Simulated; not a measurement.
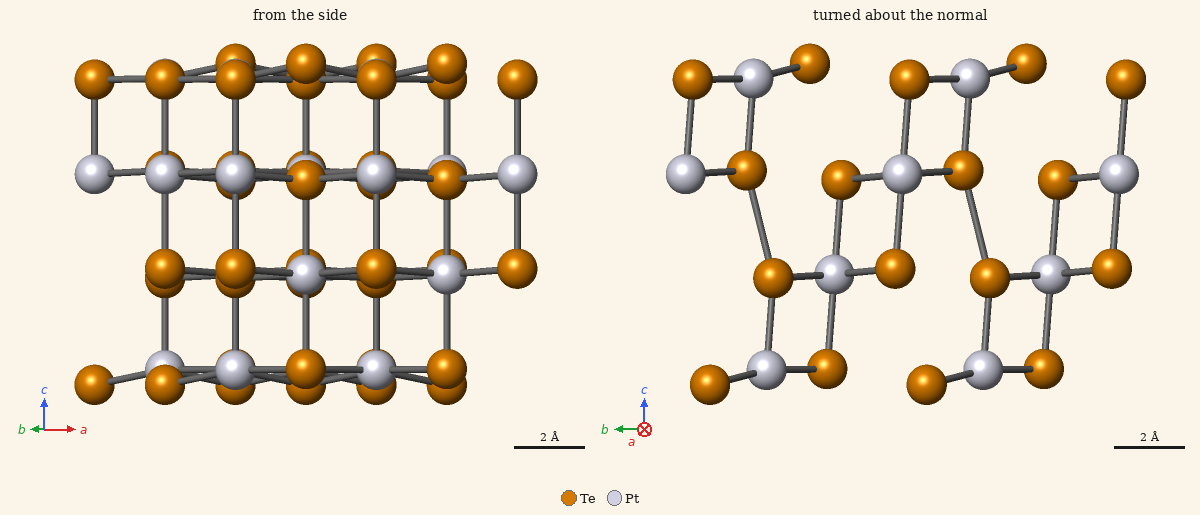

A ball-and-stick picture of a periodic slab, seen from the side and turned about the normal. The surface normal points up in side views; the vacuum is left out. 2×2 cells are drawn in the plane, with atoms at the edges repeated.

The cell holds 8 Te, 4 Pt. The slab was cut from bulk Te2Pt (P-3m1).

Q: What is its extent along the surface normal?

A: About 9 Å from the lowest to the highest atom.

Q: On which plane does the slab lie?

A: (0 1 1).

Setup: unnamed code, DFT PBEsol, scalar-relativistic, plane waves, PAW; a basis cut at 420 eV, the zone sampled with 9×6×1 points, Gaussian smearing of 0.1 eV, no spin polarisation.

Q: State the work functions.

A: 5.11 eV on both faces.

The cell started as a structure based on an entry of the Crystallography Open Database, from which, or from its relaxed cell, a slab was cut. The atoms were relaxed in a fixed cell with the program, DFT PBEsol, scalar-relativistic, plane waves, PAW.

Time and hardware: the PBEsol relaxation behind this (12 atoms in its input) needed 19 min of wall time on one thread (processor not recorded). The program was a development build.
